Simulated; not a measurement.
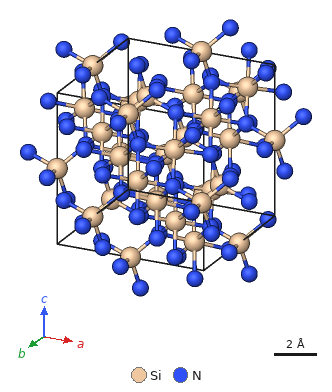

This is the input geometry for a relaxation of solid Si3N4 (set up in Fd-3m). The picture is a ball-and-stick view of the conventional cell (4 times the calculation's cell), seen from a free direction. Lengths and directions refer to the drawn axes.

Theory: DFT PBEsol, scalar-relativistic, plane waves, PAW.

Input file:
```yaml
crystal:
  lattice:
    - [0.0, 3.893718, 3.893718]
    - [3.893718, 0.0, 3.893718]
    - [3.893718, 3.893718, 0.0]
  atoms:
    - { symbol: Si, position: [0.125, 0.125, 0.625] }
    - { symbol: Si, position: [0.125, 0.625, 0.125] }
    - { symbol: Si, position: [0.625, 0.125, 0.125] }
    - { symbol: Si, position: [0.125, 0.125, 0.125] }
    - { symbol: Si, position: [0.75, 0.75, 0.75] }
    - { symbol: Si, position: [0.5, 0.5, 0.5] }
    - { symbol: "N", position: [0.367563, 0.367563, 0.367563] }
    - { symbol: "N", position: [0.352689, 0.882437, 0.882437] }
    - { symbol: "N", position: [0.882437, 0.882437, 0.352689] }
    - { symbol: "N", position: [0.882437, 0.352689, 0.882437] }
    - { symbol: "N", position: [0.367563, 0.367563, 0.897311] }
    - { symbol: "N", position: [0.367563, 0.897311, 0.367563] }
    - { symbol: "N", position: [0.882437, 0.882437, 0.882437] }
    - { symbol: "N", position: [0.897311, 0.367563, 0.367563] }
basis:
  ecutwfc: 420
kpoints:
  mp_grid: { grid: [6, 6, 6] }
hamiltonian:
  xc: pbesol
scf:
  occupations: { method: gaussian, width: 0.02 }
output:
  forces: true
  stress: true
  eigenvalues: true
  write_density: true
  write_potential: true
  elf: true
  volumetric_format: npy
relax:
  adjacent_minimum: "off"
  f_tol: 0.005
  max_steps: 80
  cell: { stress_tol: 0.05 }
```

Launched with:
```bash
dft run input.yaml --threads 4 --pin off --max-ram 12288MiB --backend cpu --events-out ev --progress --plain --runs-dir out
```

Q: Where does the relaxation end?

A: The energy falls by 2.3 meV per atom in 4 accepted moves (7 points after the start). The largest force component goes from 0.038 to 0.00018 eV/Å. Pressure: −5.09 GPa at the start and −0.04 GPa at the end. The line search rejected the trial step at point 5 of the run, counted from 0. At 2 points the geometry stayed and the basis and grid were re-selected for the new cell (energy shift of 0.5 meV per atom at most each time). The atoms keep their places relative to the cell (all moves are under 0.005 Å). The volume changes by −1.7 %, with a = b = c 7.787 → 7.744 Å (−0.6 %). Among the contacts that change: Si1–N10 1.891 → 1.880 Å, Si5–N10 1.786 → 1.777 Å. The space group stays Fd-3m (No. 227).

A run of the PBEsol cell relaxation behind this (14 atoms in its input) needed 23 s of wall time on 4 threads of Arm Neoverse N1, with a peak memory of 0.5 GiB. The host was shared with other jobs. The program was a development build.
